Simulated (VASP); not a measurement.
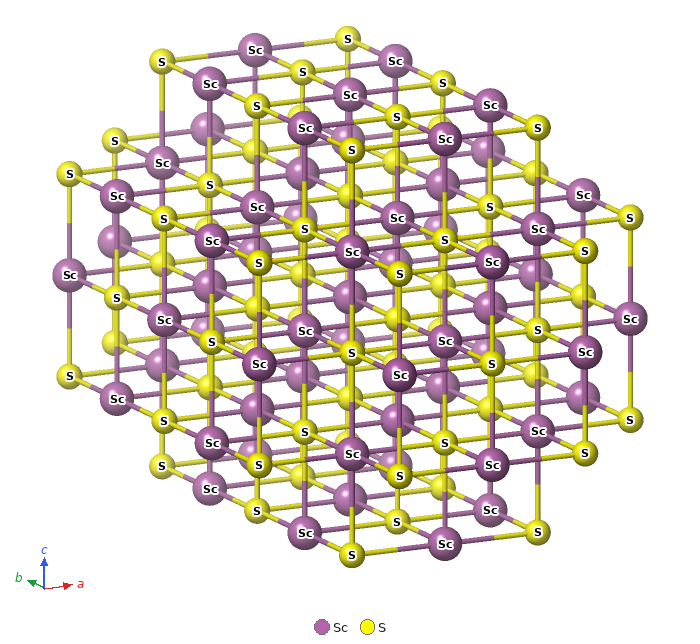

The compound is ScS (space group Fm-3m, No. 225), taken as the geometry relaxed with VASP, VASP Kohn-Sham DFT of a periodic cell, PBE, VASP PAW PBE potentials, minimal, release 54.

Bonds are taken as S–Sc below 2.9 Å. The graph is simplified in the usual way: terminal and isolated atoms are pruned, two-connected atoms become edges.

What kind of net remains, and which atoms are its nodes?

Answer. A uninodal 6-connected, three-periodic net: Sc and S are 6-connected nodes.

Does the net have a name?

Answer. It is the pcu net, known from NaCl, ReO3 and the B-X framework of perovskite.

Is the net interpenetrated?

Answer. It is a single net, without interpenetration.

Give the point symbol of each node (shortest cycle at each angle).

Answer. Sc and S: 4^12.6^3.

Give the first eight terms of the coordination sequence (nodes one, two, three … edges away).

Answer. Sc and S: 6, 18, 38, 66, 102, 146, 198, 258.

The simplified net, drawn on the atoms' positions. Nodes are coloured by element. Short stubs are edges that leave the cut-out.

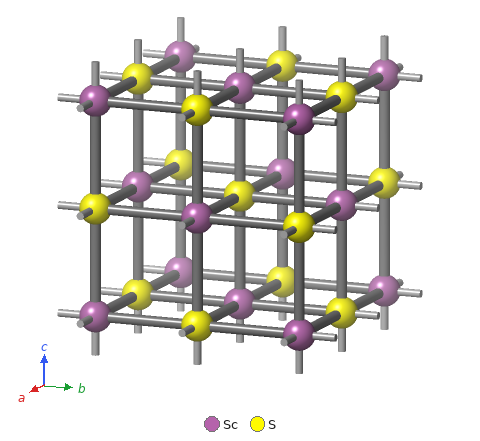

The PBE cell relaxation behind this (2 atoms in its input) took 41 s of wall time on one MPI rank of Intel Xeon 6975P-C (Granite Rapids). Launch command: `mpirun -np 1 vasp_std > vasp.out`. The host was shared with other jobs, which can slow a run.
